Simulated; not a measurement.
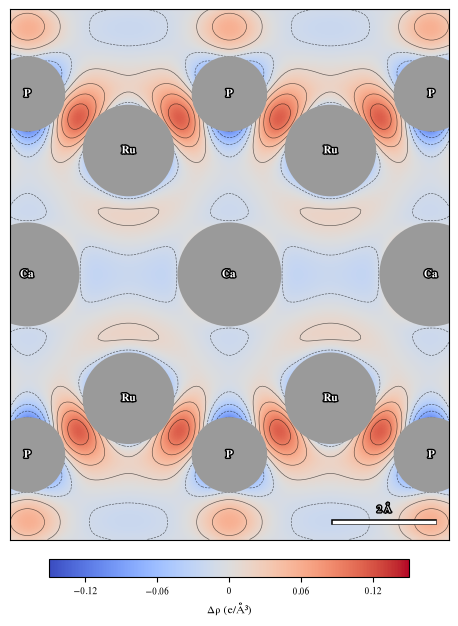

Figure. CaP2Ru2. Bonding charge density, ρ(crystal) − Σ ρ(neutral atoms): a map on the (100) plane of the conventional cell, with grey discs over the atomic cores. Cores are masked to 1.0 Å (Ca), 0.8 Å (P) and 0.9 Å (Ru).

Space group I4/mmm; the calculation finds a residual pressure of about −3 GPa at this fixed cell. The cell comes from a database of computed structures, not from a measurement.

All numbers below come from DFT PBEsol, scalar-relativistic, plane waves, PAW.

Core electrons are frozen (PAW), so the fields are smoothed inside the atomic spheres.

**Read the map: where is density gained and where lost?**

P–Ru (2.32 Å): Δρ is +0.11 e/Å³ at the midpoint, where it peaks: a build-up of bond charge.
P–P (2.69 Å): Δρ is +0.06 e/Å³ at the midpoint.
Ru–Ru (2.86 Å): Δρ is +0.05 e/Å³ at the midpoint (this contact isn't in the plane drawn).
Ca–P (3.16 Å): Δρ is −0.009 e/Å³ at the midpoint, so little or no bond charge builds up halfway (this contact isn't in the plane drawn).
Over the whole cell, outside the masked cores, the largest gain, 0.11 e/Å³, lies 1.1 Å from a phosphorus nucleus and 1.2 Å from a ruthenium one, and the largest loss lies at the edge of the masked core of Ru.
In all about 0.22 e an atom is rearranged against the free atoms.
Bader charges: Ca +1.36, P −0.41 and Ru −0.27 e.

**Metal or insulator at this level?**

It is metallic at this level of theory.

Cost: the run behind this (5 atoms in its input) needed 50 s of wall time on 2 threads of Arm Neoverse N1, with a peak memory of 0.48 GiB. Launch command: `dft run input.yaml --threads 2 --pin off --max-ram 4096MiB --backend cpu --events-out ev --progress --plain --runs-dir out`. The host was shared, and the program was a development build.
